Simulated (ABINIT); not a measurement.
**CdI₂: single-point calculation (part 2 of 2)**

The same run, continued: CdI₂ (P-3m1, 3 atoms in the cell); Kohn-Sham DFT of a periodic cell, PBE, PseudoDojo NC SR PBE v0.4.1 standard, no spin polarisation (ABINIT 10.8.3); cutoff 1442.2 eV, 5×5×3 k-mesh, fermi-dirac of 0.05 eV. The structure derives from an entry of the Crystallography Open Database.

Geometry of the input (Å; fractional positions):
```
4.2440  0.0000  0.0000
-2.1220  3.6754  0.0000
0.0000  0.0000  6.8590
I  0.6667  0.3333  0.7508
I  0.3333  0.6667  0.2492
Cd 0.0000  0.0000  0.0000
```

Output, continued:
```
 Mean square residual over all n,k,spin=   15.258E-08; max=  24.349E-06
   0.0000  0.0000  0.0000    1  1.88762E-15 kpt; spin; max resid(k); each band:
  1.72E-16 2.06E-16 2.07E-16 1.33E-16 4.72E-17 2.51E-17 5.51E-16 7.36E-16
  9.22E-16 2.00E-16 1.78E-16 4.01E-16 4.06E-17 4.04E-17 4.32E-16 4.31E-16
  4.21E-17 2.47E-16 1.56E-16 1.89E-15 4.48E-16
   0.2000  0.0000  0.0000    1  2.20017E-09 kpt; spin; max resid(k); each band:
  1.97E-16 1.48E-16 2.29E-16 1.57E-16 4.80E-17 1.51E-16 5.86E-16 1.03E-15
  7.85E-16 8.46E-16 3.11E-16 3.32E-16 2.10E-16 2.61E-16 1.62E-16 2.27E-16
  3.19E-16 7.11E-16 3.67E-16 9.41E-13 2.20E-09
   0.4000  0.0000  0.0000    1  8.84767E-10 kpt; spin; max resid(k); each band:
  2.00E-16 1.51E-16 1.89E-16 9.30E-17 9.89E-17 2.81E-16 5.20E-16 6.89E-16
  4.94E-16 2.06E-16 9.27E-16 3.75E-16 1.02E-16 1.68E-16 7.32E-17 3.99E-16
  3.96E-16 4.43E-16 2.23E-15 3.25E-12 8.85E-10
   0.2000  0.2000  0.0000    1  4.24151E-07 kpt; spin; max resid(k); each band:
  2.07E-16 1.35E-16 2.12E-16 1.61E-16 7.11E-17 2.84E-16 6.18E-16 9.72E-16
  1.14E-15 4.36E-16 8.01E-16 2.73E-16 2.14E-16 1.71E-16 1.60E-16 4.14E-16
  3.67E-16 6.46E-16 7.20E-11 3.90E-09 4.24E-07
   0.4000  0.2000  0.0000    1  4.91053E-08 kpt; spin; max resid(k); each band:
  2.03E-16 1.36E-16 2.10E-16 8.56E-17 1.13E-16 3.31E-16 6.37E-16 6.44E-16
  4.99E-16 3.49E-16 7.31E-16 3.19E-16 1.28E-16 2.26E-16 1.07E-16 3.99E-16
  4.08E-16 4.08E-16 2.48E-11 1.58E-10 4.91E-08
   0.0000  0.0000  0.3333    1  8.10166E-15 kpt; spin; max resid(k); each band:
  1.82E-16 2.44E-16 2.40E-16 1.48E-16 5.85E-17 2.63E-17 5.77E-16 6.17E-16
  8.44E-16 4.43E-16 3.64E-16 3.73E-16 7.07E-17 5.18E-17 5.22E-17 4.44E-16
  4.29E-16 5.28E-16 5.51E-16 8.10E-15 2.12E-15
   0.2000  0.0000  0.3333    1  2.83864E-08 kpt; spin; max resid(k); each band:
  2.01E-16 1.35E-16 2.24E-16 1.23E-16 5.13E-17 1.47E-16 5.46E-16 8.02E-16
  9.08E-16 9.14E-16 2.91E-16 3.17E-16 2.95E-16 1.47E-16 1.16E-16 2.86E-16
  3.81E-16 5.65E-16 1.54E-14 2.02E-12 2.84E-08
   0.4000  0.0000  0.3333    1  1.03783E-06 kpt; spin; max resid(k); each band:
  2.03E-16 1.28E-16 4.44E-17 1.33E-16 1.19E-16 2.58E-16 4.95E-16 7.80E-16
  4.71E-16 2.13E-16 8.77E-16 3.86E-16 1.42E-16 9.38E-17 6.29E-17 4.38E-16
  4.00E-16 4.39E-16 5.46E-15 2.66E-12 1.04E-06
  -0.4000  0.0000  0.3333    1  4.79957E-07 kpt; spin; max resid(k); each band:
  1.96E-16 1.35E-16 5.68E-17 1.31E-16 2.28E-16 1.36E-16 6.86E-16 8.45E-16
  4.81E-16 2.77E-16 8.68E-16 3.79E-16 2.00E-16 2.34E-16 8.89E-17 2.78E-16
  3.77E-16 4.23E-16 5.46E-15 9.83E-09 4.80E-07
  -0.2000  0.0000  0.3333    1  9.07955E-08 kpt; spin; max resid(k); each band:
  1.95E-16 1.56E-16 2.36E-16 1.22E-16 6.65E-17 1.28E-16 5.47E-16 8.76E-16
  7.96E-16 8.54E-16 3.63E-16 3.12E-16 2.09E-16 4.07E-16 1.58E-16 1.21E-16
  3.27E-16 7.45E-16 2.25E-15 2.71E-09 9.08E-08
   0.2000  0.2000  0.3333    1  1.19658E-05 kpt; spin; max resid(k); each band:
  2.05E-16 1.62E-16 1.27E-16 1.49E-16 9.26E-17 2.54E-16 6.56E-16 8.37E-16
  7.77E-16 6.68E-16 7.04E-16 2.89E-16 2.99E-16 1.74E-16 1.49E-16 3.59E-16
  3.47E-16 3.15E-16 1.09E-13 4.77E-09 1.20E-05
   0.4000  0.2000  0.3333    1  2.43489E-05 kpt; spin; max resid(k); each band:
  2.08E-16 1.20E-16 1.47E-16 1.36E-16 2.93E-16 1.52E-16 5.94E-16 9.88E-16
  7.62E-16 3.05E-16 6.54E-16 3.23E-16 1.53E-16 1.89E-16 1.42E-16 3.80E-16
  4.08E-16 6.57E-16 3.11E-14 2.59E-12 2.43E-05
 reduced coordinates (array xred) for    3 atoms
       0.666666666667      0.333333333333      0.750800000000
       0.333333333333      0.666666666667      0.249200000000
       0.000000000000      0.000000000000      0.000000000000
 rms dE/dt=  1.4779E-02; max dE/dt=  3.1350E-02; dE/dt below (all hartree)
    1       0.000000000000     -0.000000000000      0.031350127009
    2      -0.000000000000      0.000000000000     -0.031350127009
    3       0.000000000000      0.000000000000      0.000000000000

 cartesian coordinates (angstrom) at end:
    1      2.12200000000000     1.22513727124240     5.14973720000000
    2     -0.00000000000000     2.45027454248480     1.70926280000000
    3      0.00000000000000     0.00000000000000     0.00000000000000

 cartesian forces (hartree/bohr) at end:
    1     -0.00000000000000     0.00000000000000    -0.00241868679997
    2      0.00000000000000     0.00000000000000     0.00241868679997
    3     -0.00000000000000    -0.00000000000000    -0.00000000000000
 frms,max,avg= 1.1401799E-03 2.4186868E-03   0.000E+00  0.000E+00  0.000E+00 h/b

 cartesian forces (eV/Angstrom) at end:
    1     -0.00000000000000     0.00000000000000    -0.12437387591670
    2      0.00000000000000     0.00000000000000     0.12437387591670
    3     -0.00000000000000    -0.00000000000000    -0.00000000000000
 frms,max,avg= 5.8630407E-02 1.2437388E-01   0.000E+00  0.000E+00  0.000E+00 e/A
 length scales=  8.019997678353  8.019997678353 12.961631497601 bohr
              =  4.244000000000  4.244000000000  6.859000000000 angstroms
 Fermi (or HOMO) energy (eV) =   3.64041   Average Vxc (eV)=  -8.67978
 Eigenvalues (   eV  ) for nkpt=  12  k points:
 kpt#   1, nband= 21, wtk=  0.01333, kpt=  0.0000  0.0000  0.0000 (reduced coord)
 -99.09839  -60.16392  -60.16392  -60.15948   -9.69485   -8.98417   -5.16145   -5.16145
  -5.04496   -4.96079   -4.96079   -1.31291    2.11925    2.11925    2.27323    2.27323
   2.29679    4.91866    6.89380    8.79930    8.79930
 kpt#   2, nband= 21, wtk=  0.08000, kpt=  0.2000  0.0000  0.0000 (reduced coord)
 -99.09839  -60.16401  -60.16394  -60.15946   -9.50754   -8.96038   -5.13684   -5.07726
  -5.00304   -4.96560   -4.95213   -1.14737    0.67056    1.34036    1.54691    2.30130
   2.39972    5.81682    7.54833    8.49954    9.16723
 kpt#   3, nband= 21, wtk=  0.08000, kpt=  0.4000  0.0000  0.0000 (reduced coord)
 -99.09838  -60.16415  -60.16398  -60.15945   -9.13403   -8.95247   -5.12246   -5.04893
  -4.95741   -4.90832   -4.82702   -1.28885   -0.22003    0.40971    0.98645    1.89442
   2.32156    5.23776    7.50498    8.51635    9.02827
 kpt#   4, nband= 21, wtk=  0.08000, kpt=  0.2000  0.2000  0.0000 (reduced coord)
 -99.09839  -60.16410  -60.16400  -60.15945   -9.22651   -8.93792   -5.10634   -5.01457
  -4.97436   -4.92162   -4.90511   -1.12764    0.16462    0.20130    1.45811    1.45897
   2.15621    5.63811    8.54843    8.97091    9.27656
 kpt#   5, nband= 21, wtk=  0.08000, kpt=  0.4000  0.2000  0.0000 (reduced coord)
 -99.09838  -60.16415  -60.16404  -60.15944   -8.99022   -8.96665   -5.06108   -5.01695
  -4.94684   -4.91962   -4.84722   -1.38686   -0.06908    0.44067    0.61838    1.49963
   1.60323    5.21310    8.75855    8.95990    9.37630
 kpt#   6, nband= 21, wtk=  0.02667, kpt=  0.0000  0.0000  0.3333 (reduced coord)
 -99.09839  -60.16392  -60.16392  -60.15948   -9.58168   -9.13482   -5.16120   -5.16120
  -5.03664   -4.96086   -4.96086   -0.82276    1.23884    2.01799    2.01799    2.39222
   2.39222    5.78635    6.94373    8.63670    8.63670
 kpt#   7, nband= 21, wtk=  0.08000, kpt=  0.2000  0.0000  0.3333 (reduced coord)
 -99.09839  -60.16401  -60.16394  -60.15946   -9.40415   -9.08600   -5.13669   -5.08431
  -5.00228   -4.96633   -4.95228   -0.84537    0.59798    1.24971    1.58260    1.97998
   2.35148    5.97236    7.68189    8.63209    9.07870
 kpt#   8, nband= 21, wtk=  0.08000, kpt=  0.4000  0.0000  0.3333 (reduced coord)
 -99.09838  -60.16415  -60.16398  -60.15945   -9.05663   -9.03008   -5.12331   -5.05114
  -4.95163   -4.90837   -4.83307   -1.30148   -0.58229    0.84112    1.10775    2.10143
   2.12642    5.12955    7.40413    8.45333    9.09049
 kpt#   9, nband= 21, wtk=  0.08000, kpt= -0.4000  0.0000  0.3333 (reduced coord)
 -99.09838  -60.16415  -60.16398  -60.15945   -9.12608   -8.95499   -5.12371   -5.05370
  -4.95516   -4.90830   -4.84584   -1.43913   -0.34755    1.06359    1.14093    1.77603
   2.07944    4.83825    7.63856    8.89898    9.28753
 kpt#  10, nband= 21, wtk=  0.08000, kpt= -0.2000  0.0000  0.3333 (reduced coord)
 -99.09839  -60.16401  -60.16394  -60.15946   -9.41355   -9.07388   -5.13735   -5.09380
  -4.99784   -4.96894   -4.95215   -0.92993    1.04795    1.13011    1.69767    1.75057
   2.20352    5.62853    7.92211    9.06512    9.36143
 kpt#  11, nband= 21, wtk=  0.16000, kpt=  0.2000  0.2000  0.3333 (reduced coord)
 -99.09839  -60.16410  -60.16400  -60.15945   -9.16128   -9.00636   -5.10113   -5.01933
  -4.97322   -4.92233   -4.91988   -1.15334   -0.01377    0.66154    1.07116    1.63269
   2.19831    5.68265    8.06636    8.84967    9.44546
 kpt#  12, nband= 21, wtk=  0.16000, kpt=  0.4000  0.2000  0.3333 (reduced coord)
 -99.09838  -60.16415  -60.16404  -60.15944   -9.00264   -8.95126   -5.05438   -5.01809
  -4.94305   -4.91973   -4.84727   -1.37090   -0.41432    0.18177    0.69987    1.78774
   2.12885    5.49153    8.07457    8.54661    9.36562
 Total charge density [el/Bohr^3]
)     Maximum=    2.5552E+00  at reduced coord.    0.9630    0.9259    0.9667
)Next maximum=    2.5552E+00  at reduced coord.    0.9630    0.0370    0.9667
)     Minimum=    7.1371E-04  at reduced coord.    0.0000    0.0000    0.5000
)Next minimum=    7.2039E-04  at reduced coord.    0.0185    0.0000    0.5000
   Integrated=    3.4000E+01

--- !EnergyTerms
iteration_state     : {dtset: 1, }
comment             : Components of total free energy in Hartree
kinetic             :  6.78823047959841E+01
hartree             :  8.64740002208891E+01
xc                  : -3.21976454266313E+01
Ewald energy        : -8.96367172707574E+01
psp_core            :  2.89637835920121E+00
local_psp           : -2.44758180912844E+02
non_local_psp       :  8.06832498597958E+00
internal            : -2.01271535248178E+02
'-kT*entropy'       : -6.01792863625671E-13
total_energy        : -2.01271535248179E+02
total_energy_eV     : -5.47687748595978E+03
band_energy         : -2.33663172371797E+01
...

 Cartesian components of stress tensor (hartree/bohr^3)
  sigma(1 1)= -6.53830995E-05  sigma(3 2)=  0.00000000E+00
  sigma(2 2)= -6.53830996E-05  sigma(3 1)=  0.00000000E+00
  sigma(3 3)= -6.48704526E-05  sigma(2 1)=  0.00000000E+00

-Cartesian components of stress tensor (GPa)         [Pressure=  1.9186E+00 GPa]
- sigma(1 1)= -1.92363720E+00  sigma(3 2)=  0.00000000E+00
- sigma(2 2)= -1.92363720E+00  sigma(3 1)=  0.00000000E+00
- sigma(3 3)= -1.90855461E+00  sigma(2 1)=  0.00000000E+00

== END DATASET(S) ==============================================================
================================================================================

 -outvars: echo values of variables after computation  --------
            acell      8.0199976784E+00  8.0199976784E+00  1.2961631498E+01 Bohr
           etotal     -2.0127153525E+02
            fcart     -2.6859311747E-28  5.1690769557E-29 -2.4186868000E-03
                       2.6859311747E-28  5.1690769557E-29  2.4186868000E-03
                      -0.0000000000E+00 -1.0338153911E-28 -0.0000000000E+00
            rprim      1.0000000000E+00  0.0000000000E+00  0.0000000000E+00
                      -5.0000000000E-01  8.6602540380E-01  0.0000000000E+00
                       0.0000000000E+00  0.0000000000E+00  1.0000000000E+00
           strten     -6.5383099474E-05 -6.5383099616E-05 -6.4870452609E-05
                       0.0000000000E+00  0.0000000000E+00  0.0000000000E+00
           xangst      2.1220000000E+00  1.2251372712E+00  5.1497372000E+00
                      -4.7019959078E-16  2.4502745425E+00  1.7092628000E+00
                       0.0000000000E+00  0.0000000000E+00  0.0000000000E+00
             xred      6.6666666667E-01  3.3333333333E-01  7.5080000000E-01
                       3.3333333333E-01  6.6666666667E-01  2.4920000000E-01
                       0.0000000000E+00  0.0000000000E+00  0.0000000000E+00
 Calculation completed.
```

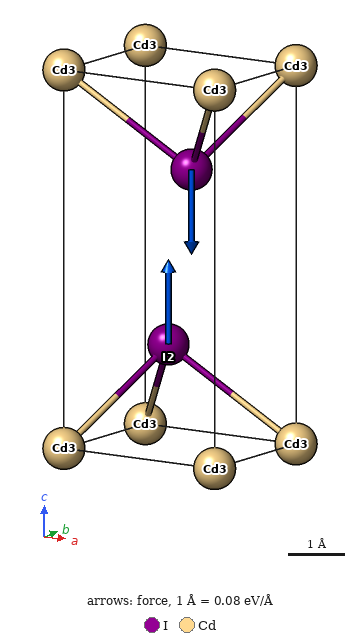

Fig. 1: Forces on the atoms as blue arrows (ball-and-stick view of the cell of the calculation, seen slightly off an axis; atoms are numbered from 1 in the order of the input). The largest act on I1, I2 (0.12 eV/Å). The geometry is not a stationary point of this energy.

Summary:

| quantity | value |
| --- | --- |
| outcome | converged |
| space group (tolerance 0.01 Å) | P-3m1 (164) |
| electrons treated | 34 |
| free energy | −5476.8775 eV |
| Fermi energy | 3.640 eV |
| gap on the k-point mesh | 2.44 eV |
| pressure | 1.92 GPa |
| largest force (length of the vector) | 0.124 eV/Å |
| wall time | 3.4 min |
| peak memory | 0.19 GiB |

Hardware used: one thread of Arm Neoverse V1. The host was shared with other jobs.
